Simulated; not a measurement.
Input file:

```
crystal:
  lattice:
    - [0.0, 2.1839935596, 2.1839935596]
    - [2.1839935596, 0.0, 2.1839935596]
    - [2.1839935596, 2.1839935596, 0.0]
  atoms:
    - { symbol: Al, position: [0.0, 0.0, 0.0] }
    - { symbol: "N", position: [0.75, 0.75, 0.75] }
total_charge: 0.1
basis:
  ecutwfc: 420
  fft_grid_basis: typed
kpoints:
  mp_grid: { grid: [12, 12, 12] }
hamiltonian:
  xc: pbe
scf:
  occupations: { method: gaussian, width: 0.05 }
output:
  forces: true
  stress: true
  eigenvalues: true
  bader: true
  write_density: true
  volumetric_format: npy
```

Launched as:

```sh
dft run input.yaml --threads 2 --pin off --max-ram 4096MiB --backend cpu --events-out ev --progress --plain --runs-dir out
```

The picture shows the conventional cell (a = 4.37 Å, b = 4.37 Å, c = 4.37 Å, α = 90.00°, β = 90.00°, γ = 90.00°).

Space group F-43m; the calculation finds a residual pressure of about 5 GPa at this fixed cell. This isn't the usual form at ambient conditions. The cell comes from a database of computed structures, not from a measurement.

Computed with an electronic-structure code, DFT PBE, scalar-relativistic, plane waves, PAW.

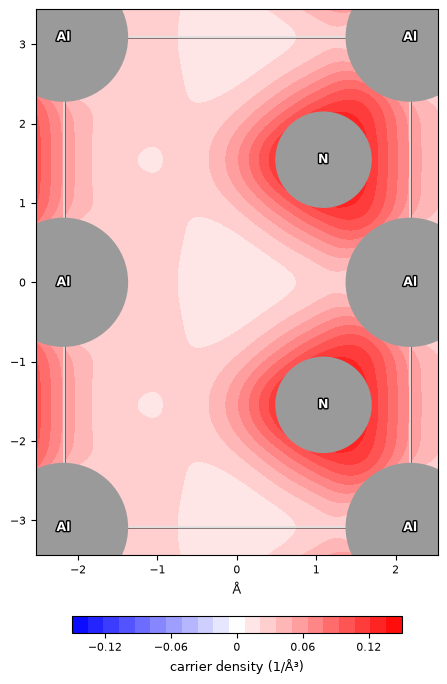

AlN. Where the hole sits when 0.1 electron is taken from the 2-atom cell of the calculation (uniform compensating background, atoms fixed); the change of density for each carrier, counted positive where the carrier is: a map on the (101) plane of the conventional cell, with grey discs over the atomic cores. Cores are masked to 0.8 Å (Al) and 0.6 Å (N).

The plotted fields are those of the smooth pseudo-waves, so they aren't physical inside the PAW spheres.

> On which atoms does the carrier sit?

Summed over atomic cells sized by the Bader volumes, the hole divides as N about 90 % and Al about 10 %; the most favoured element is N, which fills 80 % of the volume.
- Over the whole cell, outside the cores, it is densest at the edge of the masked core of N.
- The counter-flow of charge adds up to under 0.1 e for each carrier.
- These are shares of the net change, screening included; the states that take the carrier can be more concentrated.

Run times: 10 s (hole) and 10 s (base cell), on 2 threads of Intel(R) Xeon(R) 6975P-C (Granite Rapids), on a shared host.
